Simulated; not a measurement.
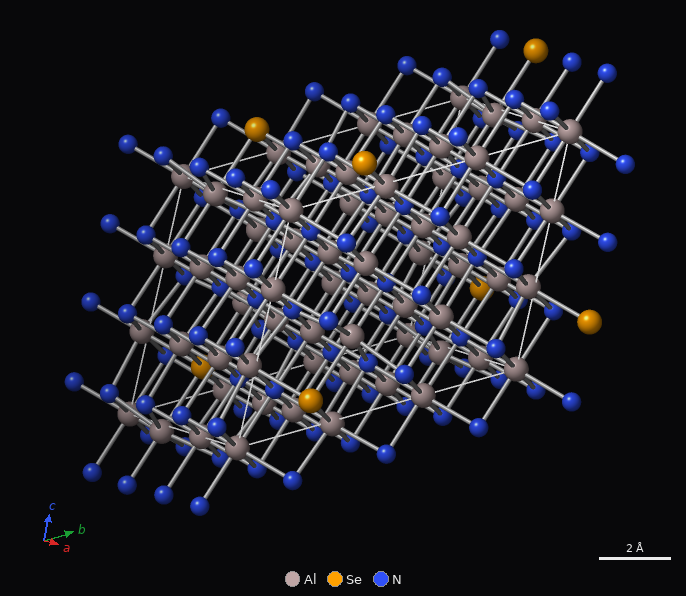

Structure drawing (ball-and-stick), viewed slightly off an axis. The wireframe shows the simulation cell. Some atoms of the next cells are drawn as well.

Sticks mark Al–N up to 2.45 Å, Al–Se up to 3.13 Å (cut-off distances).

The composition is Al$_{27}$SeN$_{26}$.

Q: How many neighbours does N have, and of what kind?

A: Six Al in a distorted octahedral arrangement at about 1.8 to 2.0 Å.

Q: What is the coordination of Se?

A: Six Al in an octahedral arrangement at about 2.2 Å.

Q: Is the bonded network molecular, chain-like, layered or three-dimensional?

A: The bonds build a three-dimensional framework.

It goes back to an entry, possibly a prediction, of the Crystallography Open Database, repeated into a supercell with a point defect put in. The atoms were relaxed in a fixed cell with DFT, PBE, plane-wave PAW, scalar-relativistic.

At this level of theory the cell isn't at rest (compressed, at 44 GPa), so its distances can differ from those at equilibrium, the more so the softer the solid.

The run behind this (54 atoms in its input) took 6.9 min (wall time) on one thread of Arm Neoverse V1. Launch command: `dft run input.yaml --threads 1 --pin off --max-ram 3072MiB --backend cpu --events-out ev --progress --plain --runs-dir out`. The host was shared, so the time is rough. The program was a development build.
